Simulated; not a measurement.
**Geometry relaxation of Ga₂Se₃ (part 1 of 2)**

Ga₂Se₃ (R-3m, 5 atoms in the cell), computed with DFT PBEsol, scalar-relativistic, plane waves, PAW, no spin polarisation.

The structure was made by swapping elements on the sites of another compound; it need not be a known phase. It belongs to a series of runs on one base structure; here: Bi -> Ga on all its sites, cell and atoms relaxed. Figures and captions count atoms from 1; the log counts them from 0 in places.

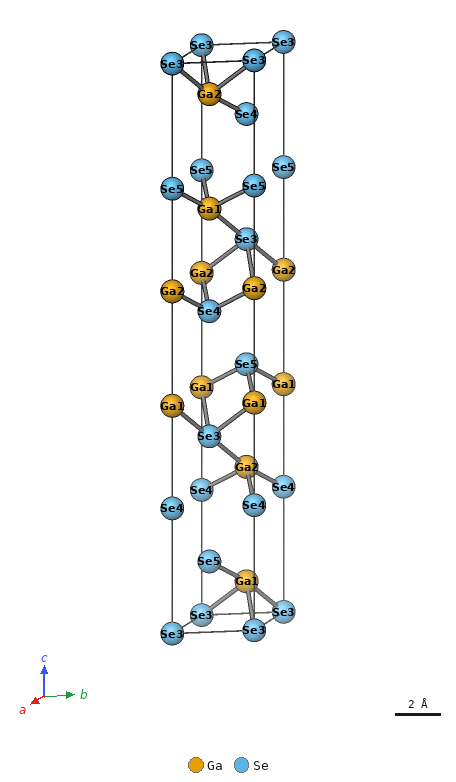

*The structure as given in the input (ball-and-stick view of the cell 3 times as large as that of the calculation, set on its symmetry axes, seen slightly off an axis; atoms are numbered from 1 in the order of the input).*

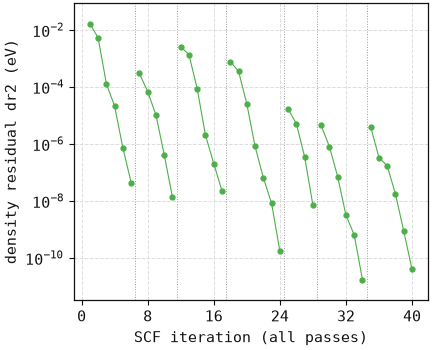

*Convergence of the self-consistent field: density residual dr2 against the SCF iteration. The dotted lines part the SCF passes of the relaxation: geometry steps, rejected trials and re-solves on a re-selected basis.*

The 7 passes take 4 to 7 iterations each, 40 in all.

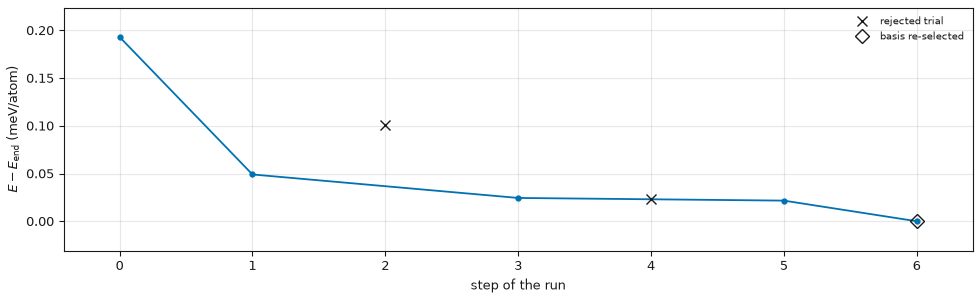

*Progress of the relaxation, step by step (the first geometry is step 0 here and step 1 in the log).*

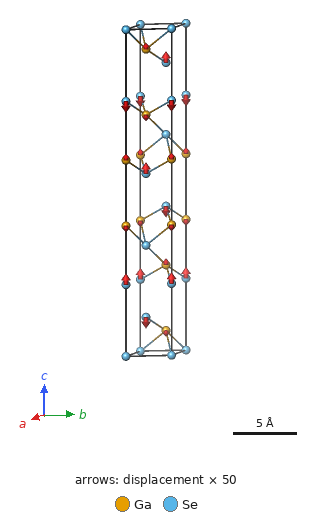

*The starting structure with the displacements (without the part carried along by the change of the cell) as red arrows, magnified 50 times (ball-and-stick view of the cell 3 times as large as that of the calculation, set on its symmetry axes, seen slightly off an axis).*

After 5 geometry steps the energy has fallen by 0.2 meV per atom. Largest force component: 0.0048 eV/Å at the start, 0.003 eV/Å at the end. Pressure: 0.00 GPa at the start and 0.00 GPa at the end. The line search rejected the trial steps at points 2, 4 (counted from 0) and went back. The largest moves relative to the cell, 0.019 Å, are those of Se4 and Se5. Largest moves by element: Se 0.019 Å, Ga 0.010 Å. The drawn cell changes as follows: a = b 3.719 → 3.712 Å (−0.2 %), c 26.267 → 26.519 Å (+1.0 %); the volume changes by +0.5 %. The space group stays R-3m (No. 166). A last SCF at the same geometry on a re-selected plane-wave basis shifts the energy by next to nothing (0.0 meV per atom). (Atoms are counted from 1 in the order of the input.)

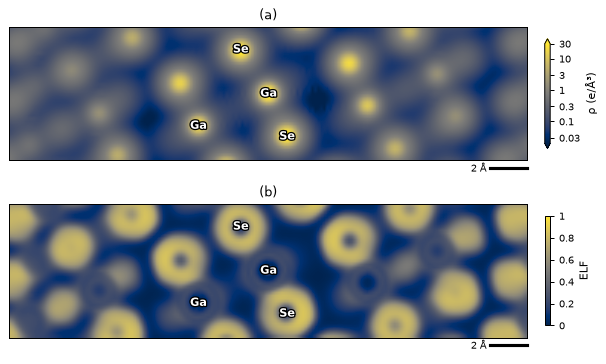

*(a) valence electron density; (b) electron localisation function on the (111) plane of the conventional cell.*

The section cuts through Ga and Se sites. Ga–Se (2.48 Å): the density is about 0.48 e/Å³ at the midpoint; the ELF is about 0.70 at the midpoint. Ga–Se (2.76 Å): ρ is about 0.28 e/Å³ halfway; the ELF is about 0.55 at the midpoint; a polar contact without a shared pair, in a metal. Away from the nuclei the density in this plane falls to 0.01 e/Å³ at its lowest. The fields are those of the smooth PAW valence density.

The input that produced these results follows, with the program's output.

### Input
```yaml
crystal:
  lattice:
    - [1.8596403218, 1.0736638404, 8.7557195161]
    - [-1.8596403218, 1.0736638404, 8.7557195161]
    - [0.0, -2.1473276808, 8.7557195161]
  atoms:
    - { symbol: Ga, position: [0.3995964028, 0.3995964028, 0.3995964028] }
    - { symbol: Ga, position: [0.6004035972, 0.6004035972, 0.6004035972] }
    - { symbol: Se, position: [0.0, 0.0, 0.0] }
    - { symbol: Se, position: [0.2195619203, 0.2195619203, 0.2195619203] }
    - { symbol: Se, position: [0.7804380797, 0.7804380797, 0.7804380797] }
basis:
  ecutwfc: 420
kpoints:
  mp_grid: { grid: [12, 12, 12] }
hamiltonian:
  xc: pbesol
scf:
  occupations: { method: gaussian, width: 0.1 }
output:
  forces: true
  stress: true
  eigenvalues: true
  write_density: true
  write_potential: true
  elf: true
  volumetric_format: npy
relax:
  adjacent_minimum: "off"
  f_tol: 0.01
  max_steps: 60
  cell: { stress_tol: 0.1 }
```

Launched with:
```bash
dft run input.yaml --threads 1 --pin off --max-ram 2560MiB --backend cpu --events-out ev --progress --plain --runs-dir out
```

### Output
```
basis.fft_grid_basis auto: the FFT boxes are laid along the combinations [[1, -1, 0], [0, 1, 0], [0, -1, 1]] of the cell's own vectors, 3.719, 9.015 and 3.719 Å long. The dense box has 25×64×25 points. Along the cell's own vectors, as sized, it would have 64×64×64, 6.55 times as many. Of the 12 symmetry operations that the crystal satisfies within crystal.symmetry.tolerance (time reversal apart; of a slab, those that keep its plane) the dense box along the cell's own vectors carries 12, and the one as laid loses 8 of those. basis.fft_grid_basis: typed keeps the cell's own vectors: state it where this run's energies or levels are differenced outside the engine with another run's, or held beside a run that keeps those vectors. Those combinations have planes normal to reciprocal vector 3, as the cell's own vectors have. Each planar average written beside output.write_density, output.write_potential has a row for each plane of the box: 25. The volumetric files lie along those combinations, not along the cell's own vectors: a cube or XSF file states them, and fields.json those of NumPy files.
Engine: dft, x86_64-unknown-linux-gnu
Pseudopotentials: kind: paw
Pseudopotential: Ga, paw, valence charge 13, recommended cutoff 420 eV (normal), Ga.paw
Pseudopotential: Se, paw, valence charge 16, recommended cutoff 420 eV (normal), Se.paw
Functional definition: PBEsol
  exchange = pbesol_x
  correlation = pbesol_c
Crystal: 5 atoms, lattice volume = 104.892 Å³
Basis set: ecut = 420 eV, 2075 PW (Γ), FFT grids on a1−a2, a2, −a2+a3, exchange–correlation on 50×128×50 points (8 copies of the dense FFT grid, shifted against one another)
Bands: 45, of which v1, the nominal top of the filled ones, is band 37 counted from 1 (36 counted from 0)
Symmetry: 12 space group operations
Space group: R-3m (ITA 166), of the structure as read, at distance tolerance 4.7e-5 Å
k-points: 189 of 1728
Non-local potential: Ga, projectors of the file, l = 0: 2, l = 1: 2, l = 2: 3, l = 3: 1
Non-local potential: Se, projectors of the file, l = 0: 2, l = 1: 2, l = 2: 3, l = 3: 1
PAW form: soft (Blöchl's): semilocal exchange-correlation on the pseudo side does not see the compensation charge
PAW frozen core: Ga, regenerated for the run's functional, and the local potential with it (the file was generated under x = pbe(κ = 0.804, μ = 0.2195149727645171), c = pbe(β = 0.06672455060314922))
PAW frozen core: Se, regenerated for the run's functional, and the local potential with it (the file was generated under x = pbe(κ = 0.804, μ = 0.2195149727645171), c = pbe(β = 0.06672455060314922))
PAW one-centre angular grid: Ga, 590 points (default); XC on 64 Gauss nodes
PAW one-centre angular grid: Se, 590 points (default); XC on 64 Gauss nodes
Initial density: superposition of atomic densities (neutral atoms: chi_scale 0, normalization atom), corrected by the library's trained network
Initial wavefunctions: pseudopotential atomic-orbital guess
Functional: x = pbesol(κ = 0.804, μ = 0.12345679012345678), c = pbesol(β = 0.046)
SCF iter   1: F=—  HF=-23761.245649 eV  |F-HF|=—  |Δ(HF+E_count)|=         —  Δρ=3.55e-3  dr2=1.67e-2  ethr=1.77e-3  ⟨swp⟩=5.6  Hψ=31149  notcnv=0  defer=37
preconditioner: auto → LDOS  [metal: Δε(μ)=0.005 eV  Ē_g=14.504 eV  σ=0.100 eV  W_gap=0.03  n_scr=36 (ndim 8)  ℏωp=24.0 eV  f_vac=0.028  D(μ)=0.95/eV (n_scr^D=2)  β→1.0]
SCF iter   2: F=—  HF=-23761.242206 eV  |F-HF|=—  |Δ(HF+E_count)|=   3.44e-3  Δρ=2.05e-3  dr2=5.39e-3  ethr=2.25e-5  ⟨swp⟩=2.0  Hψ=18063  notcnv=0  defer=458
SCF iter   3: F=—  HF=-23761.239096 eV  |F-HF|=—  |Δ(HF+E_count)|=   3.11e-3  Δρ=4.70e-4  dr2=1.31e-4  ethr=7.28e-6  ⟨swp⟩=2.0  Hψ=15048  notcnv=0  defer=458
SCF iter   4: F=—  HF=-23761.239006 eV  |F-HF|=—  |Δ(HF+E_count)|=   9.06e-5  Δρ=1.30e-4  dr2=2.13e-5  ethr=1.77e-7  ⟨swp⟩=2.0  Hψ=15045  notcnv=0  defer=458
SCF iter   5: F=—  HF=-23761.238999 eV  |F-HF|=—  |Δ(HF+E_count)|=   6.32e-6  Δρ=2.59e-5  dr2=7.32e-7  ethr=2.88e-8  ⟨swp⟩=2.0  Hψ=12213  notcnv=0  defer=458
SCF iter   6: F=-23761.238999 eV  HF=-23761.238999 eV  |F-HF|=2.07e-9  |Δ(HF+E_count)|=   8.95e-8  Δρ=7.56e-6  dr2=4.45e-8  ethr=1.35e-10  ⟨swp⟩=12.2  Hψ=71898  notcnv=0
SCF 1 converged in 6 iterations: F = -23761.238999 eV  dr2 = 4.45e-8
  Residual-converged pass: ⟨swp⟩=1.0  Hψ=9261  notcnv=0  max |occ|·‖R‖ = 7.0e-9 eV (tolerance 1.0e-8 eV)  dr2=4.45e-8  dr2_onsite=1.25e-8  max |Δocc| = 6.3e-11
  greatest PAW one-centre occupation: 1.000 electrons in one spin orbital (limit 2), on the Se atom at site 4 (counted from 0), in its partial waves of l = 2
relax step   1: F+E_penalty+E_count = -23761.23899929 eV  Δ(F+E_penalty+E_count) = +0.000e0 eV  max|allowed force component| = 4.778e-3 eV/Å  Δτ_max = 0.0000 Å  P = -0.002 GPa  Ω = 104.892 Å³  (6 SCF iters, dr2 threshold 1.00e-7 eV, accepted)
Crystal: 5 atoms, lattice volume = 105.146 Å³
Basis set: ecut = 420 eV, 2069 PW (Γ), FFT grids on a1−a2, a2, −a2+a3, exchange–correlation on 50×128×50 points (8 copies of the dense FFT grid, shifted against one another)
Initial density: handed on by an earlier stage of this run
Initial wavefunctions: those handed on with the density
iter 1 solved again at ethr=4.43e-7 eV; its pass at ethr=3.10e-3 eV (dr2=3.28e-4 eV) is discarded
SCF iter   1: F=—  HF=-23761.239792 eV  |F-HF|=—  |Δ(HF+E_count)|=         —  Δρ=9.45e-4  dr2=3.01e-4  ethr=4.43e-7  ⟨swp⟩=2.9  Hψ=36168  notcnv=0
preconditioner: auto → LDOS  [metal: Δε(μ)=0.013 eV  Ē_g=14.517 eV  σ=0.100 eV  W_gap=0.07  n_scr=36 (ndim 8)  ℏωp=24.0 eV  f_vac=0.026  D(μ)=0.99/eV (n_scr^D=2)  β→1.0]
SCF iter   2: F=—  HF=-23761.239743 eV  |F-HF|=—  |Δ(HF+E_count)|=   4.89e-5  Δρ=2.48e-4  dr2=6.94e-5  ethr=4.07e-7  ⟨swp⟩=2.0  Hψ=13808  notcnv=0
SCF iter   3: F=—  HF=-23761.239723 eV  |F-HF|=—  |Δ(HF+E_count)|=   1.96e-5  Δρ=6.86e-5  dr2=1.06e-5  ethr=9.38e-8  ⟨swp⟩=2.0  Hψ=12675  notcnv=0
SCF iter   4: F=—  HF=-23761.239719 eV  |F-HF|=—  |Δ(HF+E_count)|=   4.19e-6  Δρ=1.84e-5  dr2=4.26e-7  ethr=1.44e-8  ⟨swp⟩=2.0  Hψ=12674  notcnv=0
SCF iter   5: F=-23761.239719 eV  HF=-23761.239719 eV  |F-HF|=5.82e-10  |Δ(HF+E_count)|=   1.68e-7  Δρ=3.62e-6  dr2=1.36e-8  ethr=2.58e-10  ⟨swp⟩=9.1  Hψ=63139  notcnv=0
SCF 2 converged in 5 iterations: F = -23761.239719 eV  dr2 = 1.36e-8
  Residual-converged pass: ⟨swp⟩=1.0  Hψ=9261  notcnv=0  max |occ|·‖R‖ = 7.1e-9 eV (tolerance 1.0e-8 eV)  dr2=1.36e-8  dr2_onsite=7.32e-9  max |Δocc| = 1.9e-10
relax step   2: F+E_penalty+E_count = -23761.23971889 eV  Δ(F+E_penalty+E_count) = -7.196e-4 eV  max|allowed force component| = 2.606e-2 eV/Å  Δτ_max = 0.0073 Å  P = -0.010 GPa  Ω = 105.146 Å³  energy of the carried Pulay correction = -5.014e-5 eV  (5 SCF iters, dr2 threshold 1.91e-7 eV, accepted)
Crystal: 5 atoms, lattice volume = 105.740 Å³
Basis set: ecut = 420 eV, 2081 PW (Γ), FFT grids on a1−a2, a2, −a2+a3, exchange–correlation on 50×128×50 points (8 copies of the dense FFT grid, shifted against one another)
iter 1 solved again at ethr=3.65e-6 eV; its pass at ethr=3.10e-3 eV (dr2=2.70e-3 eV) is discarded
SCF iter   1: F=—  HF=-23761.240320 eV  |F-HF|=—  |Δ(HF+E_count)|=         —  Δρ=2.39e-3  dr2=2.61e-3  ethr=3.65e-6  ⟨swp⟩=2.1  Hψ=36237  notcnv=0
preconditioner: auto → LDOS  [metal: Δε(μ)=0.017 eV  Ē_g=14.513 eV  σ=0.100 eV  W_gap=0.09  n_scr=36 (ndim 8)  ℏωp=24.0 eV  f_vac=0.031  D(μ)=1.04/eV (n_scr^D=2)  β→1.0]
SCF iter   2: F=—  HF=-23761.239934 eV  |F-HF|=—  |Δ(HF+E_count)|=   3.86e-4  Δρ=9.03e-4  dr2=1.37e-3  ethr=3.53e-6  ⟨swp⟩=2.0  Hψ=15449  notcnv=0
SCF iter   3: F=—  HF=-23761.239472 eV  |F-HF|=—  |Δ(HF+E_count)|=   4.62e-4  Δρ=1.49e-4  dr2=8.66e-5  ethr=1.85e-6  ⟨swp⟩=2.1  Hψ=12433  notcnv=0
SCF iter   4: F=—  HF=-23761.239460 eV  |F-HF|=—  |Δ(HF+E_count)|=   1.11e-5  Δρ=4.30e-5  dr2=2.03e-6  ethr=1.17e-7  ⟨swp⟩=2.0  Hψ=12675  notcnv=0
SCF iter   5: F=—  HF=-23761.239462 eV  |F-HF|=—  |Δ(HF+E_count)|=   1.68e-6  Δρ=1.55e-5  dr2=2.07e-7  ethr=2.74e-9  ⟨swp⟩=2.0  Hψ=15222  notcnv=0
SCF iter   6: F=-23761.239462 eV  HF=-23761.239462 eV  |F-HF|=1.88e-8  |Δ(HF+E_count)|=   5.64e-8  Δρ=5.59e-6  dr2=2.25e-8  ethr=5.74e-11  ⟨swp⟩=9.0  Hψ=62613  notcnv=0
SCF 3 converged in 6 iterations: F = -23761.239462 eV  dr2 = 2.25e-8
  Residual-converged pass: ⟨swp⟩=1.0  Hψ=9261  notcnv=0  max |occ|·‖R‖ = 7.1e-9 eV (tolerance 1.0e-8 eV)  dr2=2.25e-8  dr2_onsite=2.12e-8  max |Δocc| = 1.3e-10
relax step   3: F+E_penalty+E_count = -23761.23946205 eV  Δ(F+E_penalty+E_count) = +2.568e-4 eV  max|allowed force component| = 3.627e-2 eV/Å  Δτ_max = 0.0227 Å  P = +0.001 GPa  Ω = 105.740 Å³  energy of the carried Pulay correction = -1.680e-4 eV  (6 SCF iters, dr2 threshold 4.24e-8 eV, rejected (line search))
Crystal: 5 atoms, lattice volume = 105.458 Å³
iter 1 solved again at ethr=1.07e-6 eV; its pass at ethr=3.10e-3 eV (dr2=7.91e-4 eV) is discarded
SCF iter   1: F=—  HF=-23761.240106 eV  |F-HF|=—  |Δ(HF+E_count)|=         —  Δρ=1.37e-3  dr2=7.83e-4  ethr=1.07e-6  ⟨swp⟩=2.3  Hψ=33453  notcnv=0
preconditioner: auto → LDOS  [metal: Δε(μ)=0.004 eV  Ē_g=14.522 eV  σ=0.100 eV  W_gap=0.03  n_scr=36 (ndim 8)  ℏωp=24.0 eV  f_vac=0.027  D(μ)=1.01/eV (n_scr^D=2)  β→1.0]
SCF iter   2: F=—  HF=-23761.239969 eV  |F-HF|=—  |Δ(HF+E_count)|=   1.37e-4  Δρ=4.90e-4  dr2=3.61e-4  ethr=1.06e-6  ⟨swp⟩=2.0  Hψ=14529  notcnv=0
SCF iter   3: F=—  HF=-23761.239843 eV  |F-HF|=—  |Δ(HF+E_count)|=   1.26e-4  Δρ=8.35e-5  dr2=2.61e-5  ethr=4.88e-7  ⟨swp⟩=2.0  Hψ=12675  notcnv=0
SCF iter   4: F=—  HF=-23761.239843 eV  |F-HF|=—  |Δ(HF+E_count)|=   2.36e-7  Δρ=2.50e-5  dr2=8.27e-7  ethr=3.52e-8  ⟨swp⟩=2.0  Hψ=12675  notcnv=0
SCF iter   5: F=—  HF=-23761.239842 eV  |F-HF|=—  |Δ(HF+E_count)|=   9.23e-7  Δρ=8.02e-6  dr2=6.63e-8  ethr=1.12e-9  ⟨swp⟩=2.0  Hψ=12670  notcnv=0
SCF iter   6: F=—  HF=-23761.239842 eV  |F-HF|=—  |Δ(HF+E_count)|=   6.09e-9  Δρ=3.38e-6  dr2=8.31e-9  ethr=8.96e-11  ⟨swp⟩=2.0  Hψ=13077  notcnv=0
SCF iter   7: F=-23761.239842 eV  HF=-23761.239842 eV  |F-HF|=5.82e-11  |Δ(HF+E_count)|=   2.34e-9  Δρ=5.70e-7  dr2=1.78e-10  ethr=1.00e-12  ⟨swp⟩=5.0  Hψ=48905  notcnv=0
SCF 4 converged in 7 iterations: F = -23761.239842 eV  dr2 = 1.78e-10
relax step   4: F+E_penalty+E_count = -23761.23984219 eV  Δ(F+E_penalty+E_count) = -1.233e-4 eV  max|allowed force component| = 1.193e-2 eV/Å  Δτ_max = 0.0108 Å  P = -0.018 GPa  Ω = 105.458 Å³  energy of the carried Pulay correction = -1.121e-4 eV  (7 SCF iters, accepted)
Crystal: 5 atoms, lattice volume = 105.385 Å³
iter 1 solved again at ethr=2.32e-8 eV; its pass at ethr=3.10e-3 eV (dr2=1.72e-5 eV) is discarded
```

Timing: the PBEsol cell relaxation behind this (5 atoms in its input) took 4.7 min of wall time on one thread of Intel Xeon Platinum 8488C (Sapphire Rapids), with a peak memory of 0.93 GiB. The host was shared with other jobs. The program was a development build.
